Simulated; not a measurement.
# CdTe (Cmcm): a series of runs

Aim: see how the results for CdTe move with the level of theory and the settings. Levels: PBEsol, PBE. Tasks: single point.

Everything below comes from runs of the program. Logs are shortened: lines on timing, memory, paths and dates and some standing lists are left out, and cuts for length are marked.

### 1 The crystal as given

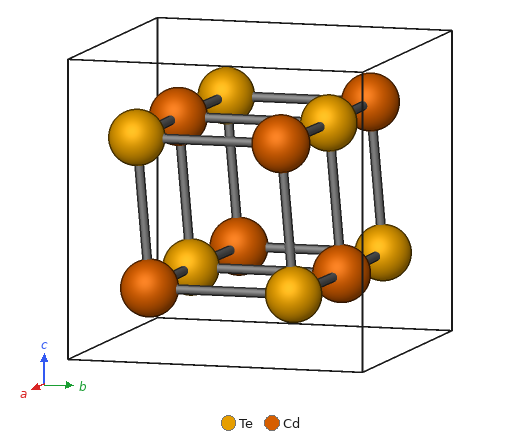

The structure, seen slightly off an axis (tellurium amber, cadmium orange).

Measurements of this composition are mostly on another form, of space group No. 216.

### 2 Single point, PBEsol

Input file input.yaml:

```yaml
crystal:
  lattice:
    - [3.065291, -3.094609, 0.0]
    - [3.065291, 3.094609, 0.0]
    - [0.0, 0.0, 6.090652]
  atoms:
    - { symbol: Te, position: [0.233863, 0.766137, 0.25] }
    - { symbol: Te, position: [0.766137, 0.233863, 0.75] }
    - { symbol: Cd, position: [0.72297, 0.27703, 0.25] }
    - { symbol: Cd, position: [0.27703, 0.72297, 0.75] }
kpoints:
  mp_grid: { grid: [6, 6, 5] }
scf:
  occupations: { method: gaussian, width: 0.05 }
hamiltonian:
  xc: pbesol
  pseudopotentials: { kind: all_electron, lapw: { basis_error: 0.002 } }
output:
  forces: true
  stress: true
  eigenvalues: true
```

Potentials or basis: all-electron LAPW, scalar-relativistic.

On the command line:

```bash
$ dft run input.yaml --threads 2 --pin off --max-ram 6144MiB --backend cpu --events-out ev --progress --plain --runs-dir out
```

The program printed:

```text
Warning: RAYON_NUM_THREADS=2 ignored (pool sized by the plan → 2); use --threads N
LAPW: plane waves up to 7.105 Å⁻¹, error target 2.0e-3 eV per atom; small_component_spin mean_spin; Cd in spheres of 1.536 Å, 20 of its electrons in bands, Dirac shells []; Te in spheres of 1.492 Å, 24 of its electrons in bands, Dirac shells [] (how accurate: hamiltonian.pseudopotentials.lapw.basis_error, Limitations)
Engine: dft, aarch64-unknown-linux-gnu
Pseudopotentials: kind: all_electron
Pseudopotential: Te, LAPW, valence charge 24, lapw/all_electron/scalar/gaussian/Te, Koelling and Harmon's equation, gaussian nucleus
Pseudopotential: Cd, LAPW, valence charge 20, lapw/all_electron/scalar/gaussian/Cd, Koelling and Harmon's equation, gaussian nucleus
Functional definition: PBEsol
  exchange = pbesol_x
  correlation = pbesol_c
Crystal: 4 atoms, lattice volume = 115.550 Å³
Basis set: ecut = 192.32946233361193 eV, 681 PW (Γ), exchange–correlation at level 2
Bands: 53, of which v1, the nominal top of the filled ones, is band 44 counted from 1 (43 counted from 0)
Symmetry: 8 space group operations
Space group: Cmcm (ITA 63), of the structure as read, at distance tolerance 4.9e-5 Å
k-points: 39 of 180
Non-local potential: Te, projectors of the file, none
Non-local potential: Cd, projectors of the file, none
Initial density: superposition of atomic densities (chi_scale 0.1, normalization cell, long waves kept (reshape's long-wave potential 0.00 eV rms))
Initial wavefunctions: plane waves of lowest kinetic energy (no species holds an atomic orbital)
Functional: x = pbesol(κ = 0.804, μ = 0.12345679012345678), c = pbesol(β = 0.046)
iter 1 solved again at ethr=1.26e-3 eV; its pass at ethr=1.00e-1 eV (dr2=1.11e0 eV) is discarded
SCF iter   1: F=—  HF=-673943.499340 eV  |F-HF|=—  |Δ(HF+E_count)|=         —  Δρ=2.03e-2  dr2=1.11e0  ethr=1.26e-3  ⟨swp⟩=2.1  Hψ=13074  notcnv=0
preconditioner: auto → LDOS  [metal: Δε(μ)=0.032 eV  Ē_g=11.091 eV  σ=0.050 eV  W_gap=0.35  n_scr=36 (ndim 8)  ℏωp=20.7 eV  f_vac=0.042  D(μ)=1.45/eV (n_scr^D=6)  β→1.0]
SCF iter   2: F=—  HF=-673943.053596 eV  |F-HF|=—  |Δ(HF+E_count)|=   4.46e-1  Δρ=7.12e-3  dr2=1.42e-1  ethr=1.26e-3  ⟨swp⟩=2.9  Hψ=6448  notcnv=0
iter 3 solved again at ethr=1.40e-6 eV; its pass at ethr=1.61e-4 eV (dr2=1.23e-3 eV) is discarded
SCF iter   3: F=—  HF=-673942.959560 eV  |F-HF|=—  |Δ(HF+E_count)|=   9.40e-2  Δρ=8.35e-4  dr2=1.24e-3  ethr=1.40e-6  ⟨swp⟩=2.1  Hψ=10586  notcnv=0
SCF iter   4: F=—  HF=-673942.956381 eV  |F-HF|=—  |Δ(HF+E_count)|=   3.18e-3  Δρ=2.71e-4  dr2=7.01e-5  ethr=1.40e-6  ⟨swp⟩=2.8  Hψ=6088  notcnv=0
SCF iter   5: F=—  HF=-673942.956313 eV  |F-HF|=—  |Δ(HF+E_count)|=   6.79e-5  Δρ=8.00e-5  dr2=7.07e-6  ethr=7.97e-8  ⟨swp⟩=2.0  Hψ=6017  notcnv=0
SCF iter   6: F=—  HF=-673942.956310 eV  |F-HF|=—  |Δ(HF+E_count)|=   3.00e-6  Δρ=2.97e-5  dr2=9.34e-7  ethr=8.03e-9  ⟨swp⟩=2.0  Hψ=6018  notcnv=0
SCF iter   7: F=-673942.956310 eV  HF=-673942.956310 eV  |F-HF|=2.76e-8  |Δ(HF+E_count)|=   1.74e-7  Δρ=6.59e-6  dr2=3.66e-8  ethr=1.06e-9  ⟨swp⟩=2.6  Hψ=6057  notcnv=0
SCF 1 converged in 7 iterations: F = -673942.956310 eV  dr2 = 3.66e-8
SCF converged after 7 iterations
Free energy (F): -673942.956310 eV
Harris-Foulkes:  -673942.956310 eV  (|F-HF|=2.76e-8)
Internal energy: -673942.952197 eV  (E = F + TS)
E sigma→0 (E₀):  -673942.954254 eV
Entropy (-TS):   -0.004113 eV (-1.028 meV/atom)
Fermi energy:    11.264416 eV
--- Per-component energies (eV) ---
  E_band       = -3068.890242
  E_kinetic    = 709087.167389
  E_xc         = -17698.974176
  E_electrostatic = -1365331.145410  (all electrons and nuclei)
  E_smearing   = -0.004113  (= −TS)
  E_closure    = 0.000000  (closes the sum)
  E_atoms      = -673932.607226  (free atoms, spherical and without spin; not in F)
  Σ components = -673942.956310   (vs F -673942.956310, Δ=0.00e0)
  Basis errors (estimates in eV, not in F): energy 6.9e-4 per atom: plane waves 6.3e-4 (3.5e-4 summed), levels above the bands 0.0e0, relativity 2.3e-8, radial functions 5.5e-5, core shells 2.5e-8; eigenvalues (radial functions only) 4.9e-6; not estimated: angular momenta, meshes, grids; target (lapw.basis_error) 2.0e-3; muffin-tin radii Cd 1.536 Å, Te 1.492 Å
--- Forces (eV/Å), atoms counted from 1 ---
  atom   1  Te     0.00000000    -0.03376087    -0.00000000
  atom   2  Te     0.00000000     0.03376087     0.00000000
  atom   3  Cd     0.00000000    -0.03158026    -0.00000000
  atom   4  Cd     0.00000000     0.03158026     0.00000000
  max |Σ_I F_I| component: 0.00e0 eV/Å
--- Stress (GPa, compression-positive) ---
       -3.201757      -0.000000      -0.000000
       -0.000000      -3.147034      -0.000000
       -0.000000      -0.000000      -3.161931
  P = ⅓ Tr σ = -3.1702 GPa (-31.702 kbar)
--- Band table (eV; the first three rows and the last of 39) ---
  k-point 0: bands = ["-147.2818", "-147.2818", "-97.3850", "-97.3850", "-97.3845", "-97.3845", "-97.3821", "-97.3821", "-90.8867", "-90.8867", "-51.9814", "-51.9812", "-51.9811", "-51.9810", "-51.9808", "-51.9805", "-24.8273", "-24.8270", "-24.8233", "-24.8227", "-24.8219", "-24.8200", "-24.8197", "-24.8195", "-24.8190", "-24.8178", "-0.2446", "0.5877", "3.0335", "3.0481", "3.0629", "3.0855", "3.0929", "3.0947", "3.1018", "3.2069", "3.2096", "3.8313", "7.2653", "9.2184", "9.2517", "9.9291", "10.8038", "10.8448", "10.9062", "11.4502", "15.4687", "18.1937", "18.3469", "18.3790", "18.7883", "18.9288", "19.0581"]
  k-point 1: bands = ["-147.2818", "-147.2818", "-97.3850", "-97.3850", "-97.3845", "-97.3845", "-97.3821", "-97.3821", "-90.8867", "-90.8867", "-51.9814", "-51.9813", "-51.9811", "-51.9811", "-51.9808", "-51.9805", "-24.8272", "-24.8270", "-24.8232", "-24.8227", "-24.8217", "-24.8202", "-24.8196", "-24.8195", "-24.8191", "-24.8180", "-0.1410", "0.5529", "3.0198", "3.0372", "3.0612", "3.0843", "3.0873", "3.1028", "3.1083", "3.1942", "3.1982", "3.5515", "7.5456", "9.3545", "9.3884", "9.7365", "10.4242", "10.6328", "10.7523", "12.8720", "15.5967", "17.2496", "17.5564", "17.9587", "18.1536", "19.4754", "19.5087"]
  k-point 2: bands = ["-147.2818", "-147.2818", "-97.3850", "-97.3850", "-97.3845", "-97.3845", "-97.3821", "-97.3821", "-90.8867", "-90.8867", "-51.9813", "-51.9813", "-51.9811", "-51.9811", "-51.9807", "-51.9806", "-24.8270", "-24.8269", "-24.8231", "-24.8229", "-24.8213", "-24.8207", "-24.8193", "-24.8192", "-24.8191", "-24.8185", "0.1223", "0.4017", "2.9923", "3.0494", "3.0689", "3.0689", "3.0780", "3.1291", "3.1296", "3.1462", "3.1635", "3.1666", "8.0738", "8.7551", "9.7230", "9.7678", "10.2086", "10.2645", "11.9249", "13.6375", "15.9848", "16.0669", "16.6412", "17.6440", "18.3652", "18.5486", "18.8353"]
  k-point 38: bands = ["-147.2818", "-147.2818", "-97.3850", "-97.3850", "-97.3845", "-97.3845", "-97.3821", "-97.3821", "-90.8867", "-90.8867", "-51.9814", "-51.9814", "-51.9812", "-51.9812", "-51.9806", "-51.9806", "-24.8267", "-24.8264", "-24.8234", "-24.8231", "-24.8216", "-24.8208", "-24.8194", "-24.8186", "-24.8174", "-24.8173", "0.6926", "0.6930", "2.9957", "2.9958", "3.0749", "3.0778", "3.1310", "3.1346", "3.2096", "3.2104", "3.6794", "3.6872", "7.8340", "7.8609", "7.9518", "7.9568", "8.4535", "8.4714", "13.1114", "13.1543", "16.3632", "16.6091", "17.1715", "17.3363", "18.6814", "18.7123", "20.9604"]
```

Wall time 19 s (2 threads of Arm Neoverse V1, shared host); peak memory 0.5 GiB.

Results:

```
Free energy            : -673942.9563 eV
Pressure               : -3.2 GPa
Largest force          : 0.034 eV/Å
Band gap on the k mesh : none (metal or under the smearing width)
```

Forces in eV/Å, atoms in the order of the input:
```
Te   0.000 -0.034  0.000
Te   0.000  0.034  0.000
Cd   0.000 -0.032  0.000
Cd   0.000  0.032  0.000
```

### 3 Single point, PBE

input.yaml, as its differences from that of step 2:

```diff
@@ -15,3 +15,3 @@
 hamiltonian:
-  xc: pbesol
+  xc: pbe
   pseudopotentials: { kind: all_electron, lapw: { basis_error: 0.002 } }
```

Potentials or basis: all-electron LAPW, scalar-relativistic.

On the command line:

```bash
$ dft run input.yaml --threads 2 --pin off --max-ram 6144MiB --backend cpu --events-out ev --progress --plain --runs-dir out
```

The program printed:

```text
Warning: RAYON_NUM_THREADS=2 ignored (pool sized by the plan → 2); use --threads N
[... 63 lines left out ...]
  k-point 2: bands = ["-147.3413", "-147.3413", "-97.3809", "-97.3809", "-97.3795", "-97.3795", "-97.3768", "-97.3768", "-90.9070", "-90.9070", "-51.9697", "-51.9697", "-51.9694", "-51.9694", "-51.9693", "-51.9692", "-24.7138", "-24.7137", "-24.7088", "-24.7086", "-24.7084", "-24.7078", "-24.7058", "-24.7054", "-24.7053", "-24.7052", "0.3078", "0.5809", "3.0807", "3.1335", "3.1522", "3.1529", "3.1617", "3.2107", "3.2120", "3.2401", "3.2442", "3.2472", "8.2600", "8.9441", "9.8857", "9.9308", "10.3675", "10.4234", "12.1204", "13.8226", "16.2152", "16.2882", "16.8700", "17.8582", "18.5648", "18.7560", "19.0375"]
  k-point 38: bands = ["-147.3413", "-147.3413", "-97.3809", "-97.3809", "-97.3795", "-97.3795", "-97.3768", "-97.3768", "-90.9070", "-90.9070", "-51.9698", "-51.9698", "-51.9695", "-51.9695", "-51.9692", "-51.9692", "-24.7134", "-24.7132", "-24.7092", "-24.7089", "-24.7087", "-24.7079", "-24.7061", "-24.7054", "-24.7035", "-24.7034", "0.8615", "0.8617", "3.0816", "3.0818", "3.1589", "3.1615", "3.2134", "3.2166", "3.2888", "3.2896", "3.7765", "3.7845", "8.0168", "8.0430", "8.1355", "8.1406", "8.6305", "8.6478", "13.2866", "13.3293", "16.5723", "16.8147", "17.3929", "17.5539", "18.9015", "18.9336", "21.1725"]
```

Run time: 19 s. Hardware: 2 threads of Arm Neoverse V1, shared host; peak memory 0.51 GiB.

Results:

* Free energy: -674240.7162 eV
* Pressure: -0.2 GPa
* Largest force: 0.038 eV/Å
* Band gap on the k mesh: none (metal or under the smearing width)

Forces on the atoms (eV/Å):
```
Te   0.000 -0.001  0.000
Te   0.000  0.001  0.000
Cd   0.000 -0.038  0.000
Cd   0.000  0.038  0.000
```

Levels at points of the mesh, in eV from the Fermi level:
```
             k point  band 40  band 41  band 42  band 43  band 44  band 45  band 46  band 47  band 48  band 49
  (0.00, 0.00, 0.00)    -2.04    -2.01    -1.30    -0.47    -0.43    -0.37     0.26     4.27     6.95     7.10
 (0.00, -0.50, 0.00)    -3.92    -2.32    -2.29    -0.26    -0.19     2.57     2.63     4.49     4.58     4.80
(-0.50, -0.50, 0.00)    -3.98    -2.01    -1.99    -1.95    -1.95    -1.25    -1.19     4.16     4.34     8.94
```

The run has no spin-orbit coupling, so splittings on Te are missing.
